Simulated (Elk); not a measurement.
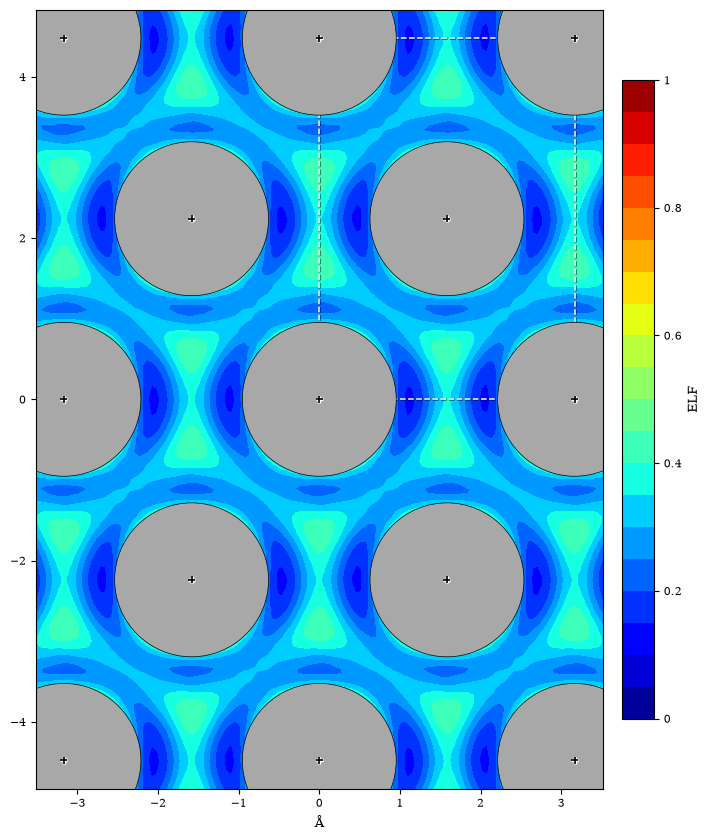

The electron localisation function on a plane through atoms (crosses mark nuclei in the plane; grey discs cover the cores).

Theory: Kohn-Sham DFT of a periodic cell, PBEsol, APW+lo converged (Elk 11.2.3 (patched build)).

Candidates:
A. Te$_{2}$Mo, a = 3.52 Å, b = 3.52 Å, c = 13.97 Å, α = 90.00°, β = 90.00°, γ = 120.00°. Space group P6₃/mmc.
B. Mo, a = 3.17 Å, b = 3.17 Å, c = 3.17 Å, α = 90.00°, β = 90.00°, γ = 90.00°. Space group Im-3m; a cell that goes back to a database of computed crystals (as listed there, or changed since), not necessarily the ambient phase.
C. BaTiO$_{3}$, a = 4.01 Å, b = 4.01 Å, c = 4.01 Å, α = 90.00°, β = 90.00°, γ = 90.00°. Space group Pm-3m.

> Which system is this?

Candidate B: Mo on the (11̄0) plane of the conventional cell, which holds Mo. Mo–Mo (2.74 Å): the ELF is about 0.30 at the midpoint; no localised pair shows between them.

Cost: 3 timed runs behind this (PBEsol single point) took 21 s to 14 min of wall time each, on 2 to 8 threads of Arm Neoverse V1 or Intel Xeon at 2.5 GHz (Skylake/Cascade Lake). Launch command of the longest: `OMP_NUM_THREADS=8 elk`. The hosts were shared with other jobs.
